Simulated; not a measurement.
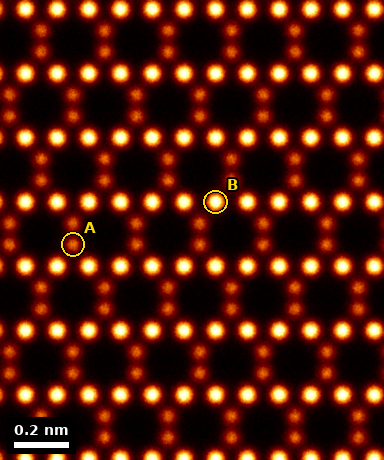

Z-contrast image of FeF₃ (R-3c, No. 167) along [121]. The image is simulated as a sum over atoms of Z^1.8, blurred by a 0.50 Å probe (no channelling). The probe carries 15 % of its weight in a tail 2.5 times as wide. Shot noise was added. Model: the input geometry of a calculation.

```cif
data_structure
_symmetry_space_group_name_H-M 'P 1'
_symmetry_Int_Tables_number 1
_cell_length_a 4.6866
_cell_length_b 4.6866
_cell_length_c 13.3677
_cell_angle_alpha 90.000
_cell_angle_beta 90.000
_cell_angle_gamma 120.000
_cell_volume 254.27
loop_
_atom_site_label
_atom_site_type_symbol
_atom_site_fract_x
_atom_site_fract_y
_atom_site_fract_z
_atom_site_occupancy
Fe1 Fe 0.00000 0.00000 0.50000 1
Fe2 Fe 0.66667 0.33333 0.33333 1
F1 F 0.34410 0.00000 0.25000 1
F2 F 0.00000 0.34410 0.25000 1
F3 F 0.65590 0.65590 0.25000 1
F4 F 0.98923 0.66667 0.41667 1
F5 F 0.33333 0.32257 0.41667 1
F6 F 0.67743 0.01077 0.41667 1
Fe3 Fe 0.66667 0.33333 0.83333 1
Fe4 Fe 0.33333 0.66667 0.66667 1
F7 F 0.01077 0.33333 0.58333 1
F8 F 0.66667 0.67743 0.58333 1
F9 F 0.32257 0.98923 0.58333 1
F10 F 0.65590 0.00000 0.75000 1
F11 F 0.00000 0.65590 0.75000 1
F12 F 0.34410 0.34410 0.75000 1
Fe5 Fe 0.33333 0.66667 0.16667 1
Fe6 Fe 0.00000 0.00000 0.00000 1
F13 F 0.67743 0.66667 0.91667 1
F14 F 0.33333 0.01077 0.91667 1
F15 F 0.98923 0.32257 0.91667 1
F16 F 0.32257 0.33333 0.08333 1
F17 F 0.66667 0.98923 0.08333 1
F18 F 0.01077 0.67743 0.08333 1
```

Which atoms make up the marked columns?

Answer. A: F (3 F per 15.64 Å along the beam; about 45 % of the brightest peak). B: Fe (1 Fe per 15.64 Å along the beam; the brightest kind). Brightness is counted from the darkest point of the image.

Timing: the calculation behind this (8 atoms in its input) took 14 s on 2 threads (processor not recorded). The program was a development build.
